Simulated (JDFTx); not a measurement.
**Single-point calculation at one volume of an equation of state, with input and output: TaN**

TaN (Fm-3m, 2 atoms in the cell), computed with Kohn-Sham DFT of a periodic cell, RPBE, PseudoDojo-SR-PBE-0.5-standard, no spin polarisation (JDFTx 1.7.0 (patched build)).

The structure derives from a Materials Project entry. It belongs to a series of runs on one base structure; here: volume scaled by 1.04.

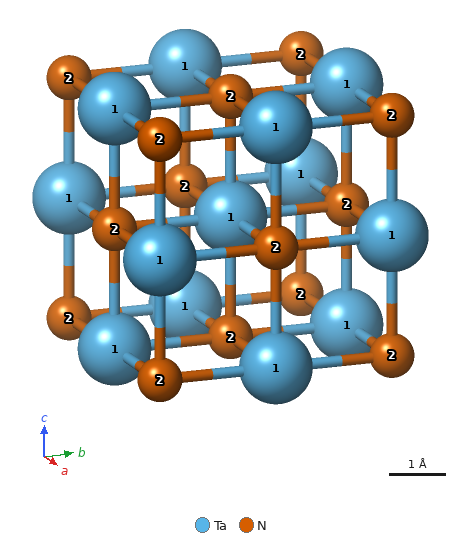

The input geometry (ball-and-stick view of the cell 4 times as large as that of the calculation, set on its symmetry axes, seen slightly off an axis; atoms are numbered from 1 in the order of the input). Near neighbours in the crystal (not all of them lie inside the picture): Ta has 6 N at 2.24 Å; N has 6 Ta at 2.24 Å.

The input
```
include TaN.lattice
coords-type Lattice
include TaN.ionpos

ion-species pseudo/Ta.upf
ion-species pseudo/N.upf
elec-cutoff 42 336
elec-ex-corr gga-x-rpbe gga-c-pbe
kpoint-folding 10 10 10
elec-smearing Fermi 0.0018374661
elec-n-bands 15
electronic-SCF nIterations 100 energyDiffThreshold 1e-09
electronic-minimize nIterations 30 energyDiffThreshold 1e-7
forces-output-coords Cartesian

dump-name run.$VAR
dump End Ecomponents EigStats BandEigs Kpoints Forces Stress ElecDensity Dtot KEdensity
```

File TaN.lattice
```
lattice \
    0.0000000000     4.2337852918     4.2337852918 \
    4.2337852918     0.0000000000     4.2337852918 \
    4.2337852918     4.2337852918     0.0000000000
```

File TaN.ionpos
```
ion Ta     0.5000000000     0.5000000000     0.5000000000 1
ion N      0.0000000000     0.0000000000     0.0000000000 1
```

Run on 1 thread of Arm Neoverse N1, 24 GiB of memory available, shared host.

Launch command:
```bash
jdftx -c 1 -i TaN.in -o TaN.out
```

Output
```
*************** JDFTx 1.7.0 (patched build) ***************

Input parsed successfully to the following command list (including defaults):
[... the input with its defaults ...]

---------- Setting up symmetries ----------

Found 48 point-group symmetries of the bravais lattice
Found 48 space-group symmetries with basis
Applied RMS atom displacement 0 bohrs to make symmetries exact.

---------- Initializing the Grid ----------
R =
[            0      4.23379      4.23379  ]
[      4.23379            0      4.23379  ]
[      4.23379      4.23379            0  ]
unit cell volume = 151.781
G =
[  -0.742029   0.742029   0.742029  ]
[   0.742029  -0.742029   0.742029  ]
[   0.742029   0.742029  -0.742029  ]
Minimum fftbox size, Smin = [  52  52  52  ]
Chosen fftbox size, S = [  54  54  54  ]

---------- Initializing tighter grid for wavefunction operations ----------
R =
[            0      4.23379      4.23379  ]
[      4.23379            0      4.23379  ]
[      4.23379      4.23379            0  ]
unit cell volume = 151.781
G =
[  -0.742029   0.742029   0.742029  ]
[   0.742029  -0.742029   0.742029  ]
[   0.742029   0.742029  -0.742029  ]
Minimum fftbox size, Smin = [  36  36  36  ]
Chosen fftbox size, S = [  36  36  36  ]

---------- Exchange Correlation functional ----------
Initialized LibXC exchange functional 'Hammer, Hansen, and Norskov'
Initialized LibXC correlation functional 'Perdew, Burke & Ernzerhof'

---------- Setting up pseudopotentials ----------
Width of ionic core gaussian charges (only for fluid interactions / plotting) set to 0

Reading pseudopotential file 'pseudo/Ta.upf':
  'Ta' pseudopotential, 'PBE' functional
  Generated using ONCVPSP code by D. R. Hamann
  13 valence electrons, 4 orbitals, 8 projectors, 1001 radial grid points, with lMax = 3
    5S    l: 0   occupation:  2.0   eigenvalue: -2.682802
    5P    l: 1   occupation:  6.0   eigenvalue: -1.447891
    5D    l: 2   occupation:  3.0   eigenvalue: -0.131962
    6S    l: 0   occupation:  2.0   eigenvalue: -0.200010
  Core radius for overlap checks: 2.22 bohrs.

Reading pseudopotential file 'pseudo/N.upf':
  'N' pseudopotential, 'PBE' functional
  Generated using ONCVPSP code by D. R. Hamann
  5 valence electrons, 2 orbitals, 4 projectors, 1001 radial grid points, with lMax = 1
    2S    l: 0   occupation:  2.0   eigenvalue: -0.682907
    2P    l: 1   occupation:  3.0   eigenvalue: -0.260548
  Core radius for overlap checks: 1.31 bohrs.

Initialized 2 species with 2 total atoms.

Folded 1 k-points by 10x10x10 to 1000 k-points.

---------- Setting up k-points, bands, fillings ----------
Reduced to 47 k-points under symmetry.
Computing the number of bands and number of electrons
Calculating initial fillings.
nElectrons:  18.000000   nBands: 15   nStates: 47

----- Setting up reduced wavefunction bases (one per k-point) -----
average nbasis = 1973.243 , ideal nbasis = 1973.260

---------- Setting up ewald sum ----------
Optimum gaussian width for ewald sums = 1.922912 bohr.
Real space sum over 1331 unit cells with max indices [  5  5  5  ]
Reciprocal space sum over 2197 terms with max indices [  6  6  6  ]

---------- Allocating electronic variables ----------
Initializing wave functions:  linear combination of atomic orbitals
Note: number of bands (15) exceeds available atomic orbitals (14)
Ta pseudo-atom occupations:   s ( 2 2 )  p ( 6 )  d ( 3 )
N pseudo-atom occupations:   s ( 2 )  p ( 3 )
	FillingsUpdate:  mu: +0.760838035  nElectrons: 18.000000
LCAOMinimize: Iter:   0  F: -68.8592199987307083  |grad|_K:  9.104e-03  alpha:  1.000e+00
	FillingsUpdate:  mu: +0.772812469  nElectrons: 18.000000
LCAOMinimize: Iter:   1  F: -68.9953350694156740  |grad|_K:  3.818e-03  alpha:  2.063e-01  linmin: -4.564e-01  cgtest:  9.129e-01
LCAOMinimize: Encountered beta<0, resetting CG.
[... 15 lines of inner loops ...]
	FillingsUpdate:  mu: +0.774674944  nElectrons: 18.000000
LCAOMinimize: Iter:   7  F: -69.0200578074316411  |grad|_K:  1.220e-08  alpha:  9.357e-01  linmin: -1.087e-03  cgtest:  1.537e-02
LCAOMinimize: Encountered beta<0, resetting CG.
LCAOMinimize: Converged (|Delta F|<1.000000e-06 for 2 iters).

-------- Electronic minimization -----------
Will mix electronic density at each iteration.
	FillingsUpdate:  mu: +0.774674944  nElectrons: 18.000000
	FillingsUpdate:  mu: +0.760413930  nElectrons: 18.000000
SCF: Cycle:  0   F: -69.077053486198352   dF: -5.700e-02   |Residual|: 9.224e-02   |deigs|: 6.529e-02
	FillingsUpdate:  mu: +0.754023023  nElectrons: 18.000000
SCF: Cycle:  1   F: -69.080547915206679   dF: -3.494e-03   |Residual|: 3.163e-02   |deigs|: 1.062e-02
	FillingsUpdate:  mu: +0.751094512  nElectrons: 18.000000
SCF: Cycle:  2   F: -69.081186539116814   dF: -6.386e-04   |Residual|: 1.577e-02   |deigs|: 6.194e-03
	FillingsUpdate:  mu: +0.749395731  nElectrons: 18.000000
SCF: Cycle:  3   F: -69.081260549750652   dF: -7.401e-05   |Residual|: 3.335e-03   |deigs|: 2.487e-03
	FillingsUpdate:  mu: +0.749774153  nElectrons: 18.000000
SCF: Cycle:  4   F: -69.081262195510192   dF: -1.646e-06   |Residual|: 1.142e-03   |deigs|: 6.787e-04
	FillingsUpdate:  mu: +0.749588889  nElectrons: 18.000000
SCF: Cycle:  5   F: -69.081262839245738   dF: -6.437e-07   |Residual|: 2.984e-04   |deigs|: 2.952e-04
	FillingsUpdate:  mu: +0.749609827  nElectrons: 18.000000
SCF: Cycle:  6   F: -69.081262878254179   dF: -3.901e-08   |Residual|: 9.659e-05   |deigs|: 2.414e-05
	FillingsUpdate:  mu: +0.749620822  nElectrons: 18.000000
SCF: Cycle:  7   F: -69.081262882839411   dF: -4.585e-09   |Residual|: 1.808e-05   |deigs|: 1.763e-05
	FillingsUpdate:  mu: +0.749623688  nElectrons: 18.000000
SCF: Cycle:  8   F: -69.081262883632292   dF: -7.929e-10   |Residual|: 8.324e-06   |deigs|: 5.234e-06
	FillingsUpdate:  mu: +0.749623064  nElectrons: 18.000000
SCF: Cycle:  9   F: -69.081262883949421   dF: -3.171e-10   |Residual|: 2.233e-06   |deigs|: 3.678e-06
SCF: Converged (|Delta E|<1.000000e-09 for 2 iters).

Setting wave functions to eigenvectors of Hamiltonian

# Stress tensor in Cartesian coordinates [Eh/a0^3]:
[  0.000323239            0            0  ]
[            0  0.000323239            0  ]
[            0            0  0.000323239  ]

# Ionic positions in lattice coordinates:
ion Ta   0.500000000000000   0.500000000000000   0.500000000000000 1
ion N   0.000000000000000   0.000000000000000   0.000000000000000 1

# Forces in Cartesian coordinates:
force Ta   0.000000000000000  -0.000000000000000  -0.000000000000000 1
force N   0.000000000000000   0.000000000000000  -0.000000000000000 1

# Energy components:
   Eewald =      -60.8869159830407867
       EH =        7.9064029885589351
     Eloc =      -32.5489737560591692
      Enl =        3.6630482825866340
      Exc =      -17.9146969412554000
 Exc_core =        6.4872075056937106
       KE =       24.2128778203277051
-------------------------------------
     Etot =      -69.0810500831883729
       TS =        0.0002128007610452
-------------------------------------
        F =      -69.0812628839494209

IonicMinimize: Iter:   0  F: -69.081262883949421  |grad|_K:        nan
IonicMinimize: None of the convergence criteria satisfied after 0 iterations.

#--- Lowdin population analysis ---
# oxidation-state Ta +0.815
# oxidation-state N -0.743

Dumping 'run.eigStats' ...
	eMin: -1.815226 at state 0 ( [ +0.000000 +0.000000 +0.000000 ] spin 0 )
	HOMO: +0.745797 at state 21 ( [ +0.000000 +0.200000 -0.200000 ] spin 0 )
	mu  : +0.749623
	LUMO: +0.750866 at state 38 ( [ +0.100000 +0.300000 -0.300000 ] spin 0 )
	eMax: +1.224189 at state 16 ( [ +0.000000 +0.200000 +0.300000 ] spin 0 )
	HOMO-LUMO gap: +0.005069
	Optical gap  : +0.012480 at state 12 ( [ +0.000000 +0.100000 -0.300000 ] spin 0 )
Done!
```

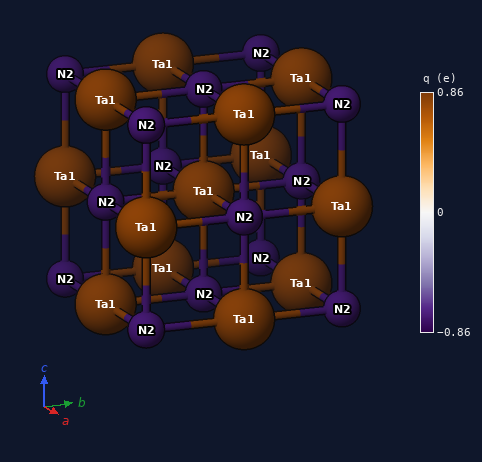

Löwdin charges, as the colour of each atom (ball-and-stick view of the cell 4 times as large as that of the calculation, set on its symmetry axes, seen slightly off an axis; atoms are numbered from 1 in the order of the input). By element: Ta +0.81 and N −0.74 e.

Key numbers

```tsv
quantity	value
outcome	converged
space group (tolerance 0.01 Å)	Fm-3m (225)
electrons treated	18
free energy	−1879.7969 eV
Fermi energy	20.398 eV
gap on the k-point mesh	none (metallic)
pressure	−9.51 GPa
largest force (length of the vector)	under 0.001 eV/Å
wall time	1.9 min
peak memory	0.13 GiB
```

Remarks

Spin–orbit coupling is left out, which matters for Ta. The cell is under a tension of 9.5 GPa at this level, so it is not at its volume of zero pressure.
